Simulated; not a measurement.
C: several calculations on one system

Part 1: Relaxation

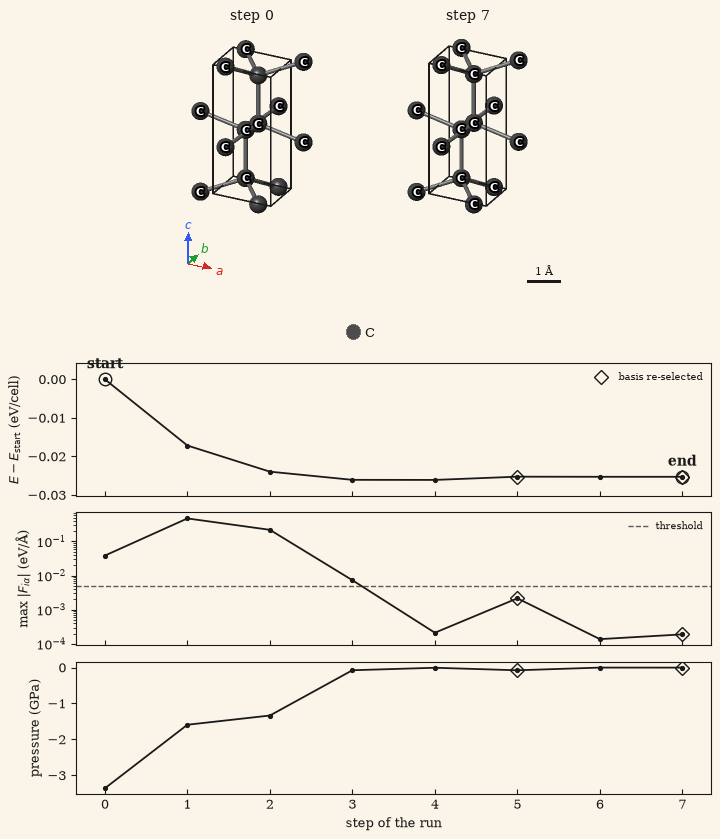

First and last geometry of a relaxation of crystalline C (set up in P6_3/mmc), with the history of the run. A ball-and-stick model of the cell of the calculation, seen slightly off an axis.

The calculation used DFT PBEsol, scalar-relativistic, plane waves, PAW; settings changed.

The input:
```yaml
crystal:
  lattice:
    - [2.5220988435, 0.0, 0.0]
    - [-1.2610494217, 2.1842016693, 0.0]
    - [0.0, 0.0, 4.1186]
  atoms:
    - { symbol: C, position: [0.3333333333, 0.6666666667, 0.0625] }
    - { symbol: C, position: [0.6666666667, 0.3333333333, 0.5625] }
    - { symbol: C, position: [0.3333333333, 0.6666666667, 0.4375] }
    - { symbol: C, position: [0.6666666667, 0.3333333333, 0.9375] }
basis:
  ecutwfc: 420
kpoints:
  mp_grid: { grid: [12, 12, 6] }
hamiltonian:
  xc: pbesol
scf:
  occupations: { method: gaussian, width: 0.02 }
  eigensolver: { kind: davidson }
  mixing: { algorithm: broyden, beta: 0.05, ndim: 8 }
output:
  forces: true
  eigenvalues: true
  stress: true
relax:
  adjacent_minimum: "off"
  f_tol: 0.005
  max_steps: 80
  cell: { stress_tol: 0.05 }
```

Run as
```bash
dft run input.yaml --threads 1 --pin off --max-ram 2560MiB --backend cpu --events-out ev --progress --plain --runs-dir out
```

Q: What do the curves and the structures tell?

A: It converged. The energy falls by 25.3 meV per cell of the calculation in 5 accepted moves (7 points after the start). Largest force component: 0.038 eV/Å at the start, 0.00019 eV/Å at the end. Pressure: −3.36 GPa at the start and 0.00 GPa at the end. At 2 points the geometry stayed and the basis and grid were re-selected for the new cell (energy shift of 0.8 meV per cell of the calculation at most each time). No atom moves by more than 0.005 Å relative to the cell. The drawn cell changes as follows: a = b 2.522 → 2.499 Å (−0.9 %), c 4.119 → 4.161 Å (+1.0 %); the volume changes by −0.8 %. Among the contacts that change: C1–C3 1.544 → 1.558 Å, C1–C4 1.544 → 1.534 Å. The space group stays P6_3/mmc (No. 194).

Part 2: Relaxation

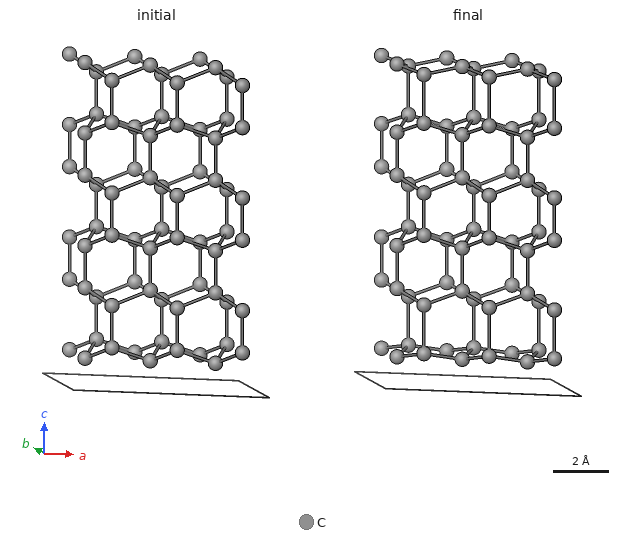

The structure of a slab of composition C (cut from the P6_3/mmc phase) before (left) and after (right) a relaxation, at one scale.

The picture is a ball-and-stick view of the 3 × 2 repeat of the cell, outlined in the plane, without the vacuum, seen slightly off an axis.

Case: (0 0 1) slab, atoms relaxed. The slab is the (0 0 1) face of C.

Method: DFT PBEsol, scalar-relativistic, plane waves, PAW.

Input
```yaml
crystal:
  lattice:
    - [2.4988149609, 0.0, 0.0]
    - [-1.2494074804, 2.1640372355, 0.0]
    - [0.0, 0.0, 25.9247039496]
  atoms:
    - { symbol: C, position: [0.3333333333, 0.6666666667, 0.2892993499] }
    - { symbol: C, position: [0.6666666667, 0.3333333333, 0.3094582984] }
    - { symbol: C, position: [0.6666666667, 0.3333333333, 0.3695478203] }
    - { symbol: C, position: [0.3333333333, 0.6666666667, 0.3897067687] }
    - { symbol: C, position: [0.3333333333, 0.6666666667, 0.4497962906] }
    - { symbol: C, position: [0.6666666667, 0.3333333333, 0.4699552391] }
    - { symbol: C, position: [0.6666666667, 0.3333333333, 0.5300447609] }
    - { symbol: C, position: [0.3333333333, 0.6666666667, 0.5502037094] }
    - { symbol: C, position: [0.3333333333, 0.6666666667, 0.6102932313] }
    - { symbol: C, position: [0.6666666667, 0.3333333333, 0.6304521797] }
    - { symbol: C, position: [0.6666666667, 0.3333333333, 0.6905417016] }
    - { symbol: C, position: [0.3333333333, 0.6666666667, 0.7107006501] }
basis:
  ecutwfc: 420
kpoints:
  mp_grid: { grid: [12, 12, 1] }
hamiltonian:
  xc: pbesol
scf:
  occupations: { method: gaussian, width: 0.05 }
output:
  forces: true
  eigenvalues: true
  write_density: true
  write_potential: true
  elf: true
  volumetric_format: npy
relax:
  adjacent_minimum: "off"
  f_tol: 0.02
  max_steps: 60
efield:
  axis: 3
  dipole_correction: true
  ramp_width: 0.04
```

Run as
```bash
dft run input.yaml --threads 1 --pin off --max-ram 2560MiB --backend cpu --events-out ev --progress --plain --runs-dir out
```

Question: Summarise the run.

Answer: The largest moves relative to the layer's centre, 0.22 Å, are those of C2 and C11. C2 goes along the normal (−c). The cell stays as it was. Near-neighbour distances that change, for instance: C10–C11 1.558 → 1.799 Å, C11–C12 1.534 → 1.465 Å, C4–C5 1.558 → 1.589 Å, C3–C4 1.534 → 1.517 Å. Bond angles that change, for instance: C1–C2–C3 109.9° → 99.9°, C2–C1–C2 109.0° → 117.1°. After 6 geometry steps the energy has fallen by 1.008 eV per cell of the calculation. Largest force component: 4.4 eV/Å at the start, 0.0015 eV/Å at the end.

Part 3: A change

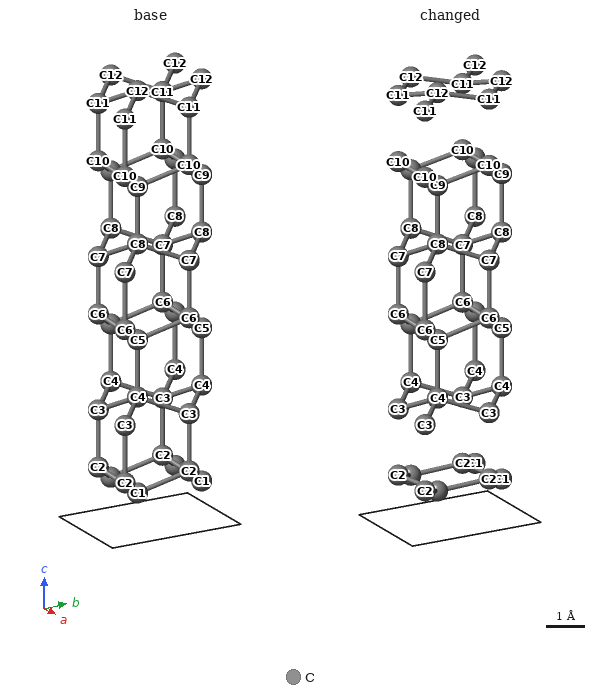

Left: a (0 0 1) slab of C as cut from the relaxed bulk. Right: the same structure after one change, at the same scale. The picture is a ball-and-stick view of the 2 × 2 repeat of the cell, outlined in the plane, without the vacuum, seen slightly off an axis.

Method: DFT PBEsol, scalar-relativistic, plane waves, PAW. Set-up: plane-wave cutoff 420 eV; occupations gaussian; no spin polarisation. The k-mesh is chosen for each cell (12×12×6, 12×12×1). Smearing widths differ between the runs.

The atoms of the slab are relaxed at the bulk's in-plane cell.

Question: And its effect?

Answer: The surface energy (mean of the two faces) falls from 7.90 to 6.40 J/m². The top spacing, between the C and C planes, goes from 0.52 to 0.25 Å (−51.8 %), the bottom one (C to C) from 0.52 to 0.25 Å (−51.8 %). The cell stays as it was. The largest moves relative to the layer's centre, 0.22 Å, are those of C2 and C11. C2 goes along the normal (−c). Some distances before and after: C–C 1.558 → 1.567 to 1.799 Å, C–C 1.534 → 1.465 to 1.532 Å.

Timing: 4 of the runs behind this (inputs of 4 to 12 atoms) took 2 to 93 s of wall time each, on one thread of various AMD EPYC, Arm Neoverse and Intel Xeon processors. Of these: PBEsol single point (2 runs, 4 to 12 atoms), 2 to 15 s each; PBEsol relaxation (12 atoms), 93 s. The times give a sense of scale, and aren't a controlled comparison. The hosts were shared, and the program was a development build.
